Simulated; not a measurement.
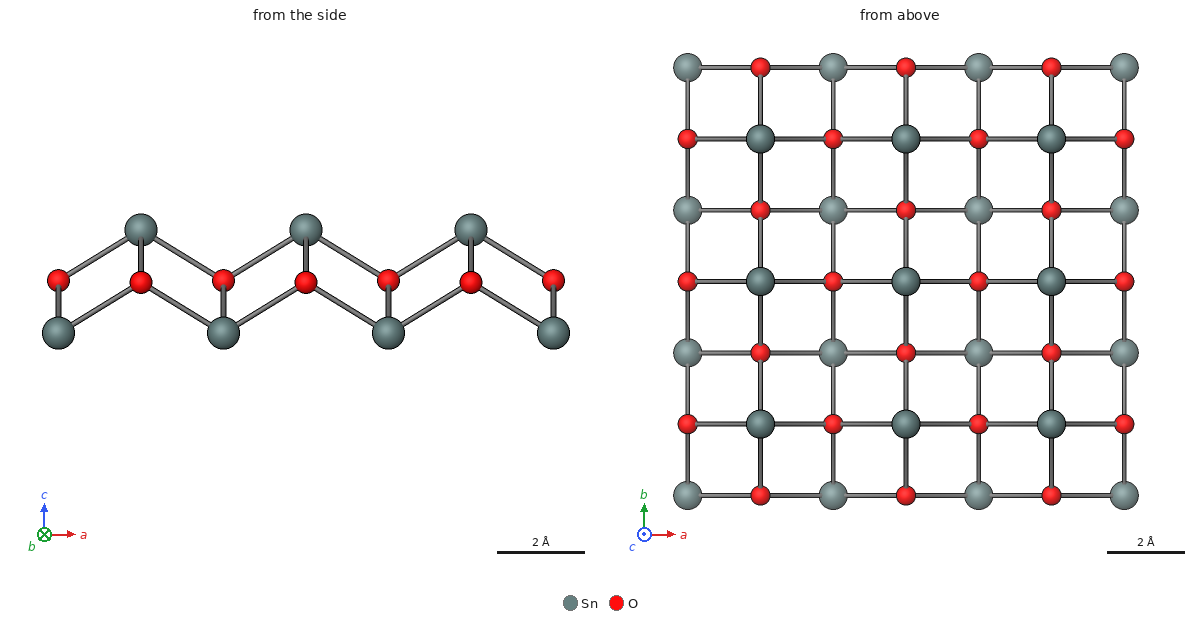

A ball-and-stick picture of a periodic sheet, seen from the side and from above. The surface normal points up in side views; the vacuum is left out. 3×3 cells are drawn in the plane, with atoms at the edges repeated.

The cell holds 2 Sn, 2 O.

**With which atoms do the two faces end?**

The top face ends in Sn, the bottom face in Sn. The two faces are alike.

**What is the slab's thickness, atom centre to atom centre?**

About 2.4 Å from the lowest to the highest atom.

**How are the atomic planes stacked?**

Three planes: Sn / O / Sn.

**Give the coordination of the atoms.**

The Sn atoms are each bonded to four O at about 2.2 Å. Each O atom is coordinated by four Sn in a distorted tetrahedral arrangement at about 2.2 Å. The bonds build SnO layers parallel to the surface.

The cell started as a structure as deposited in the Crystallography Open Database, from which a slab or single sheet was cut. The cell was then strained or its atoms displaced on purpose. The atoms were relaxed in a fixed cell with DFT PBE+D3(BJ), scalar-relativistic, plane waves, PAW.

The PBE+D3(BJ) relaxation behind this (4 atoms in its input) needed 12 s of wall time on 2 threads of AMD EPYC 9R45 (Zen 5), with a peak memory of 0.73 GiB. The command was `dft run input.yaml --threads 2 --pin off --max-ram 5120MiB --backend cpu --events-out ev --progress --plain --runs-dir out`. The host was shared with other jobs. The program was a development build.
